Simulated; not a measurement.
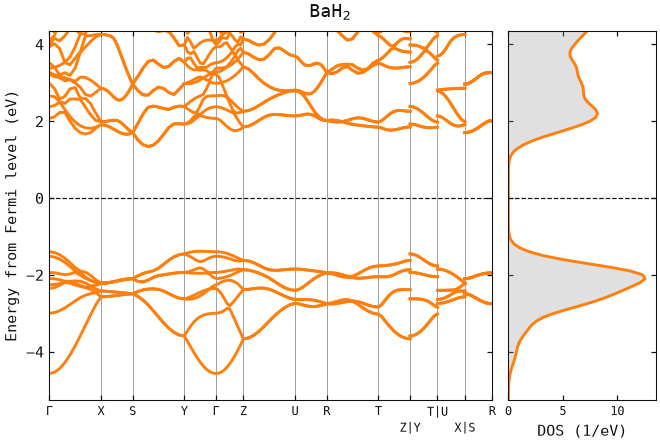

Band structure and density of states of BaH$_{2}$, space group Pnma, 12 atoms in the cell (a = 6.79 Å, b = 4.17 Å, c = 7.86 Å, α = 90.00°, β = 90.00°, γ = 90.00°). Method: PBEsol, built-in PAW, no spin polarisation, no spin-orbit coupling, 4×7×4 k mesh, 420 eV cutoff, Fermi-Dirac smearing of 0.05 eV. Energies are counted from the Fermi level. The DOS curve is built from the levels of the k mesh with Gaussians 0.55 eV wide, which also blur the band edges; ripples of that width can come from the mesh.

The material is gapped. The gap along this path is 2.72 eV and indirect, from the valence-band top between Y and Γ to the conduction-band bottom between S and Y; the smallest direct gap is 3.26 eV, between Γ and Z. At Γ the top valence band lies only 0.01 eV lower. The top valence band spans 0.8 eV and the lowest conduction band 0.9 eV. The direct gaps are 3.47 eV at Z, 3.96 eV at R and 3.61 eV at T. Within the window shown, the tallest peak of the filled states lies 0.7 eV under the valence-band top, at about 13 states per eV and cell.

Spin-orbit coupling is left out, which matters for Ba. The PAW data sets were made with another functional. LDA, GGA and most meta-GGA functionals understate gaps. In reduced coordinates of the cell that was run, X is (0, −0.5, 0), S is (−0.5, −0.5, 0), Y is (−0.5, 0, 0), Z is (0, 0, −0.5), U is (0, −0.5, −0.5), R is (−0.5, −0.5, −0.5) and T is (−0.5, 0, −0.5).

Run time: the PBEsol band structure behind this (12 atoms in its input) needed 29 s of wall time on 4 threads of Arm Neoverse V2. The command was `dft run input.yaml --threads 4 --pin off --max-ram 11264MiB --backend cpu --events-out ev --progress --plain --runs-dir out`. The host was shared, so the time is rough. The program was a development build.
